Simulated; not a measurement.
# N (cell charge −2, with a compensating background) (cell with a defect): what the fields show

The calculation's input:

```
crystal:
  lattice:
    - [0.0, -8.1886406043, 5.3249595272]
    - [0.0, 8.1886406043, 5.3249595272]
    - [-8.1886406043, 0.0, -5.3249595272]
  atoms:
    - { symbol: "N", position: [0.8022395316, 0.2500321391, 0.0522716707] }
    - { symbol: "N", position: [0.3024478147, 0.7481985233, 0.0506463379] }
    - { symbol: "N", position: [0.5509420789, 0.5, 0.0509420789] }
    - { symbol: "N", position: [0.3024478147, 0.2518014767, 0.5542492914] }
    - { symbol: "N", position: [0.5403158958, 0.0, 0.5403158958] }
    - { symbol: "N", position: [0.0500891076, 0.5, 0.5500891076] }
    - { symbol: "N", position: [0.8022395316, 0.7499678609, 0.5522073925] }
    - { symbol: "N", position: [0.4887251854, 0.1942743425, 0.1987286831] }
    - { symbol: "N", position: [0.2579704513, 0.4579083992, 0.2031088617] }
    - { symbol: "N", position: [0.7452004626, 0.9451384104, 0.2031088617] }
    - { symbol: "N", position: [0.0044543406, 0.7100034977, 0.1987286831] }
    - { symbol: "N", position: [0.7547654225, 0.4596350794, 0.7022039563] }
    - { symbol: "N", position: [0.0014826966, 0.19749246, 0.7083763246] }
    - { symbol: "N", position: [0.5108838646, 0.7068936281, 0.7083763246] }
    - { symbol: "N", position: [0.2425688769, 0.9474385338, 0.7022039563] }
    - { symbol: "N", position: [0.444538458, 0.0, 0.444538458] }
    - { symbol: "N", position: [0.2067469707, 0.2558219936, 0.4625689644] }
    - { symbol: "N", position: [0.7065562166, 0.7536127761, 0.4601689927] }
    - { symbol: "N", position: [0.9544741556, 0.5, 0.4544741556] }
    - { symbol: "N", position: [0.7065562166, 0.2463872239, 0.9529434405] }
    - { symbol: "N", position: [0.9087627711, 0.0, 0.9087627711], spin: 1.0 }
    - { symbol: "N", position: [0.4552296143, 0.5, 0.9552296143] }
    - { symbol: "N", position: [0.2067469707, 0.7441780064, 0.9509249771] }
    - { symbol: "N", position: [0.4887251854, 0.2899965023, 0.294450843] }
    - { symbol: "N", position: [0.2425688769, 0.5403649206, 0.2951303431] }
    - { symbol: "N", position: [0.7547654225, 0.0525614662, 0.2951303431] }
    - { symbol: "N", position: [0.0044543406, 0.8057256575, 0.294450843] }
    - { symbol: "N", position: [0.7452004626, 0.5420916008, 0.8000620521] }
    - { symbol: "N", position: [0.0014826966, 0.2931063719, 0.8039902366] }
    - { symbol: "N", position: [0.5108838646, 0.80250754, 0.8039902366] }
    - { symbol: "N", position: [0.2579704513, 0.0548615896, 0.8000620521] }
  host:
    lattice:
      - [4.0943203022, 0.0, 0.0]
      - [0.0, 4.0943203022, 0.0]
      - [0.0, 0.0, 5.3249595272]
    atoms:
      - { symbol: "N", position: [0.9048714992, 0.9048714992, 0.0] }
      - { symbol: "N", position: [0.5951285008, 0.4048714992, 0.5] }
      - { symbol: "N", position: [0.0951285008, 0.0951285008, 0.0] }
      - { symbol: "N", position: [0.4048714992, 0.5951285008, 0.5] }
total_charge: -2
basis:
  ecutwfc: 420
  xc_grid: 2
kpoints:
  mp_grid: { grid: [2, 2, 2], shift: [0.5, 0.5, 0.5] }
hamiltonian:
  xc: pbe
  dispersion: d3bj
scf:
  occupations: { method: gaussian, width: 0.01 }
output:
  forces: true
  stress: false
  eigenvalues: true
  populations: true
  charged_corrections:
    defect_position: [0.04756425, 0.0, 0.04756425]
    epsilon: [[1.6577, 0.0, 0.0], [0.0, 1.6577, 0.0], [0.0, 0.0, 1.5184]]
  write_density: true
  write_potential: true
  elf: true
  volumetric_format: npy
magnetization:
  spin_polarized: true
relax:
  adjacent_minimum: "off"
  f_tol: 0.025
  max_steps: 45
```

Command:

```sh
dft run input.yaml --threads 4 --pin off --max-ram 6144MiB --backend cpu --events-out ev --progress --plain --runs-dir out
```

The fields are those of the relaxed geometry.

Spin-polarised.

Level of theory: DFT PBE+D3(BJ), scalar-relativistic, plane waves, PAW.

In a PAW calculation such maps are meaningful between the atoms, not at the nuclei.

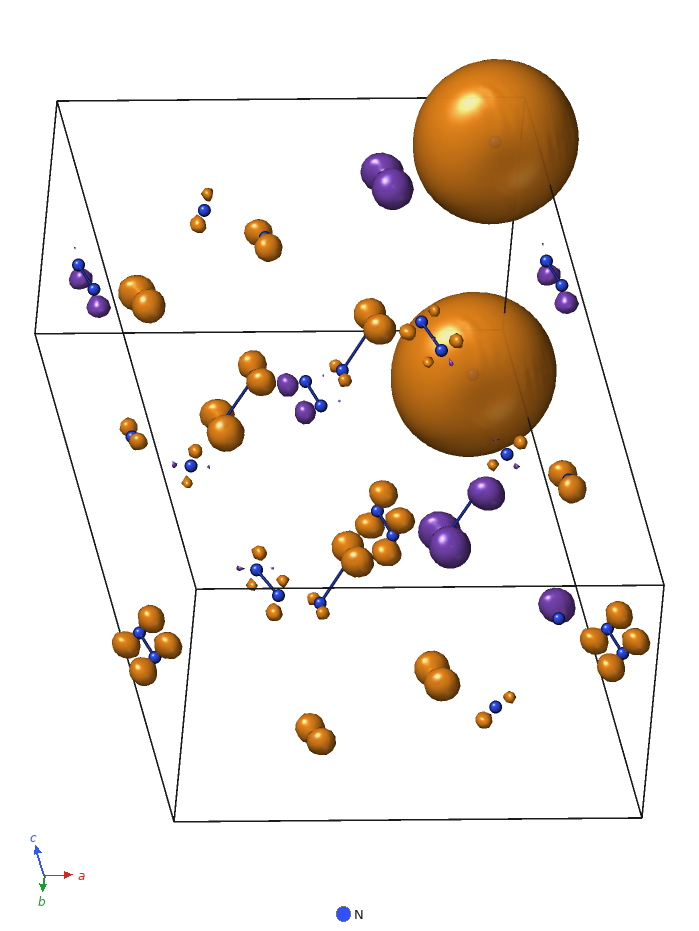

Figure 1. Isosurfaces of the spin density at +0.015 (orange) and −0.015 e/Å³ (purple), seen at an oblique angle. Sticks mark near contacts.

**Where is the spin, and how is it ordered?**

The largest spin moments sit on N: +2.2 μB in one cell of 31 atoms: a single local moment. The cell of the calculation (31 atoms) carries 2.5 μB of net spin moment.

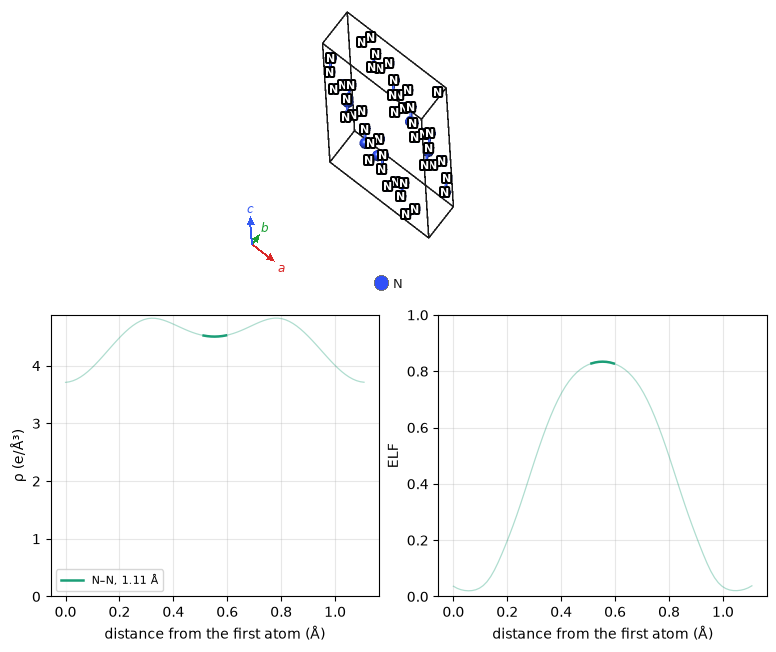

Figure 2. Valence charge density (pseudo) and ELF along straight lines between neighbouring atoms. Thin, pale parts lie inside the atomic spheres. The structure is drawn too.

**What can be read from the curves?**

N–N (1.11 Å): ρ is about 4.5 e/Å³ halfway; the ELF peaks at about 0.85 between the atoms.

**Does the calculation give a band gap?**

It is metallic or semimetallic at this level of theory: no gap opens.

The PBE+D3(BJ) relaxation behind this (31 atoms in its input) needed 68 s on 4 threads of Arm Neoverse V2, with a peak memory of 1.9 GiB. The machine was shared with other jobs. The program was a development build.
